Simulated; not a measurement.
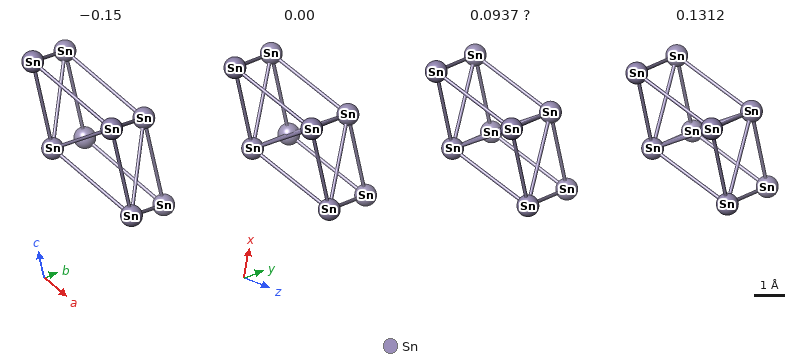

A scan of a crystal of Sn (Immm): the cell is strained in shear in the xz plane, with the atoms kept at their fractional coordinates. x, y and z are the Cartesian axes of the input. Style: ball-and-stick. Shown: the cell of the calculation, slightly off an axis.

All numbers below come from an electronic-structure code, DFT r2SCAN, scalar-relativistic, plane waves, PAW. Set-up: plane-wave cutoff 500 eV; k-point mesh 20 × 20 × 20; occupations gaussian; smearing width 0.15 eV; no spin polarisation. Energies (free energies at the smearing named) are counted from the cell as listed in its source, which wasn't relaxed.

```csv
engineering shear strain,energy change (meV/atom)
−0.1500,22.0
−0.0750,4.8
0.0000,0.0
0.0375,1.2
0.0937,?
0.1125,11.4
0.1312,16.2
```

Estimate the missing energy from the other rows, and compare with the calculation.

Answer. A straight line between the two neighbours gives 8.8 meV/atom. A cubic through the four nearest rows (0.0000, 0.0375, 0.1125, 0.1312) gives, with Lagrange weights, (−0.0716)(0.0) + (0.2507)(1.2) + (1.2516)(11.4) + (−0.4306)(16.2) = 7.6 meV/atom. The calculation gives 7.6 meV/atom, so the cubic is right to the digits shown and the straight line 1.2 meV/atom too high, as the curve bends upwards here.

The whole profile:

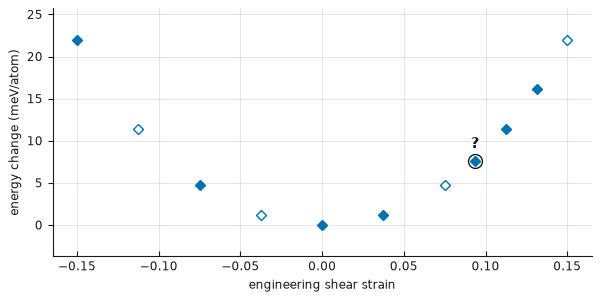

Run times: 7 of the runs behind this (r2SCAN single point) took 82 s to 3.7 min of wall time each (median 2.6 min), on one thread of Intel Xeon at 2.5 GHz (Skylake/Cascade Lake). Launch command: `dft run input.yaml --threads 1 --pin off --max-ram 2560MiB --backend cpu --events-out ev --progress --plain --runs-dir out`. The hosts were shared, and the program was a development build.
